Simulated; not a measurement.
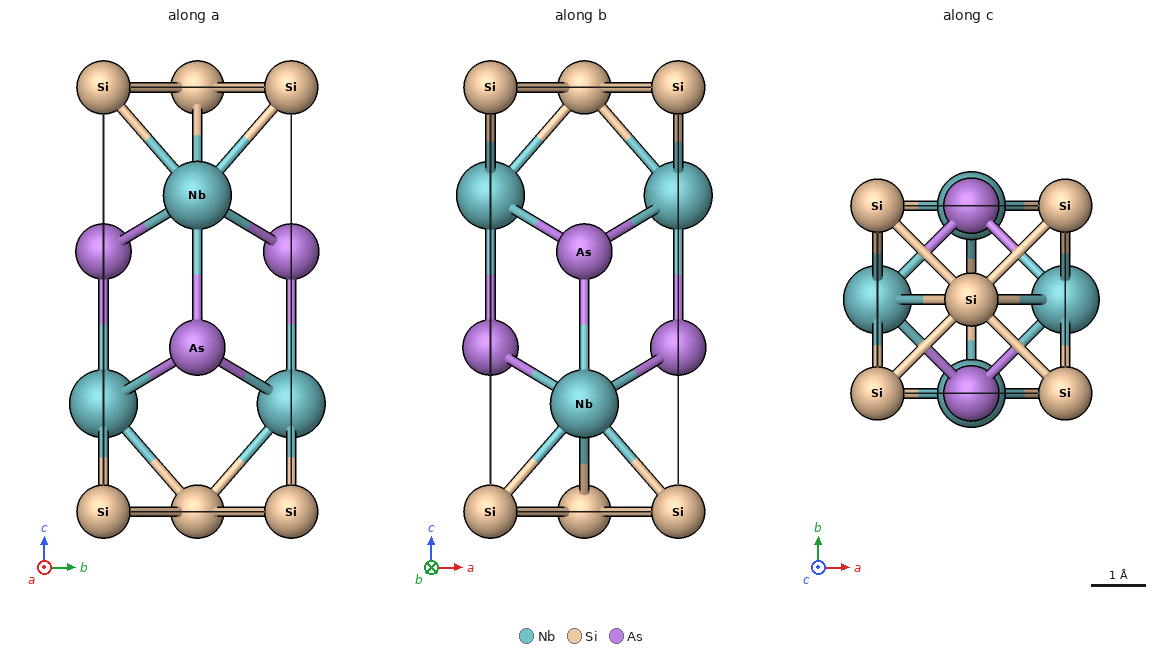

Crystal structure, ball-and-stick style, seen along the a axis, along the b axis and along the c axis. The frame is the conventional unit cell; atoms at its boundary are shown with their periodic copies.

The composition is NbSiAs.

**Which prototype does it follow?**

PbFCl type.

**What kind of network do the bonds form?**

The bonds build a three-dimensional framework.

It goes back to a structure as deposited in the Crystallography Open Database. Cell shown after relaxation with DFT r2SCAN, scalar-relativistic, plane waves, PAW.

Timing: a run of the r2SCAN cell relaxation behind this (6 atoms in its input) took 4.7 min on one thread of Arm Neoverse V1, with a peak memory of 0.75 GiB. The host was shared, so the time is rough. The program was a development build.
